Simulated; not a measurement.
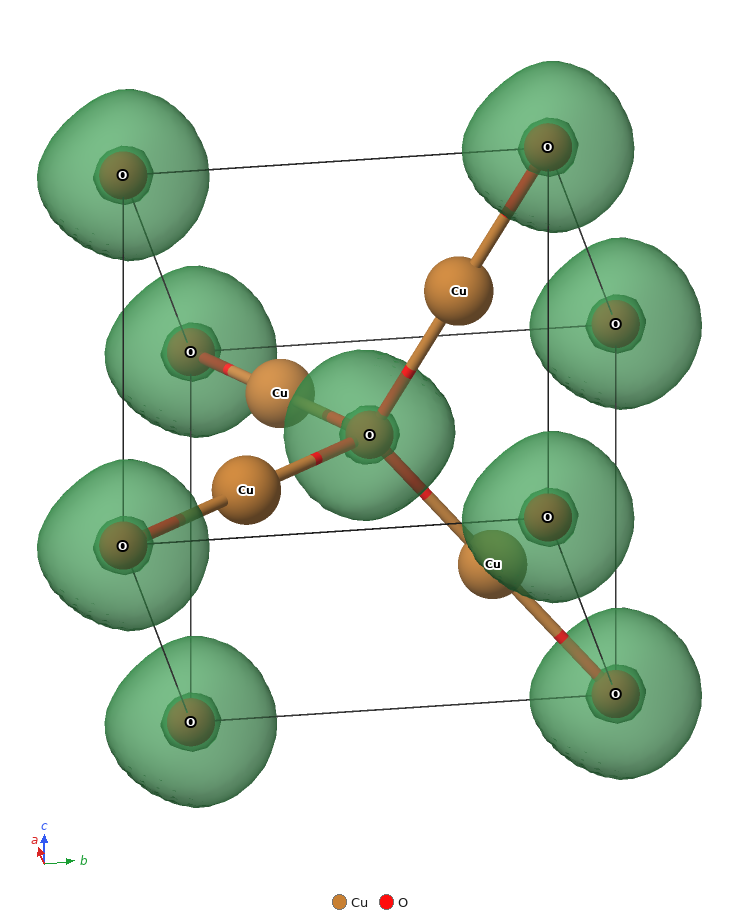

The picture shows: Cu₂O. Isosurface of the electron localisation function at 0.6 (green), seen at an oblique angle. Only the valence region is drawn (cores and ρ < 0.01 e/Å³ removed). Sticks mark near contacts.

Space group P4₂/nnm; a cell that goes back to a database of computed crystals (as listed there, or changed since), not necessarily the ambient phase; started from the database structure prototype, which need not be the ambient phase; changed on purpose from its base cell (epitaxial xy strain +2.0%); computed pressure about 4 GPa in this cell; computed without spin polarisation.

All numbers below come from DFT, PBE, plane waves, PAW.

In a PAW calculation such maps are meaningful between the atoms, not at the nuclei.

Where are the electrons localised?

The ELF exceeds this value in two regions wrapped around O (the valence shell of each), counted in one cell of 6 atoms. Any copies at cell faces, edges or corners count once. Along the contacts the grid gives the following. Cu–O (1.84 Å): the ELF peaks at about 0.85 in the valence shell of O, 0.6 Å from its nucleus, and is about 0.25 at the midpoint (no shared electron pair shows on this line).

Metal or insulator at this level of theory?

It is gapped, with a Kohn–Sham gap of 0.46 eV at the computed k-points, an upper bound to the gap of this method.

The PBE single point behind this (6 atoms in its input) took 3.8 s of wall time on 2 threads of AMD EPYC 7R13 (Zen 3), with a peak memory of 0.63 GiB. The command was `dft run input.yaml --threads 2 --pin off --max-ram 20275MiB --backend cpu --events-out ev --progress --plain --runs-dir out`. The host was shared with other jobs. The program was a development build.
